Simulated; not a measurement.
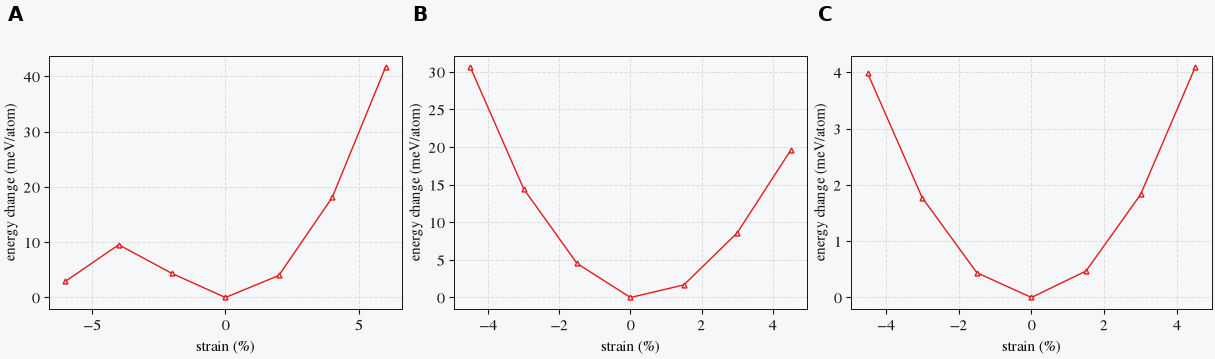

Each panel shows the energy change against strain for one of these solids: BiTe, Fm-3m (No. 225), 33.8 Å³/atom, strain kind clamped c; RbAu, Pm-3m (No. 221), 34.4 Å³/atom, strain kind uniaxial a; ZrH₂, I4/mmm (No. 139), 9.2 Å³/atom, strain kind biaxial ab.

Method: energy, stress and cell of a relaxed crystal along a series of strains, atoms and what the cell freedom names relaxed within the symmetry; stress is positive in compression; plane waves with PAW datasets, Γ-centred k mesh; energies extrapolated to zero smearing. Level: r2SCAN, no spin polarisation.

Question: Which panel belongs to which solid?

Answer: A is ZrH₂ (energy change from 0.00 meV/atom to 41.65 meV/atom); B is BiTe (energy change from 0.00 meV/atom to 30.62 meV/atom); C is RbAu (energy change from 0.00 meV/atom to 4.09 meV/atom).

For BiTe, limits of the calculation: given cell holds a small stress on this mesh.

For RbAu, limits of the calculation: a crossing between the sampled k points may be missed.

For ZrH₂, limits of the calculation: given cell holds a small stress on this mesh; stress is not monotonic along the series.

Wall-clock times with 2 to 6 atoms in the input: r2SCAN cell relaxation (12 runs), 16 to 41 s each; r2SCAN single point (9 runs), 9.4 to 44 s each. They ran on one thread (processor not recorded). Each time covers all that its run computed. The program was a development build.
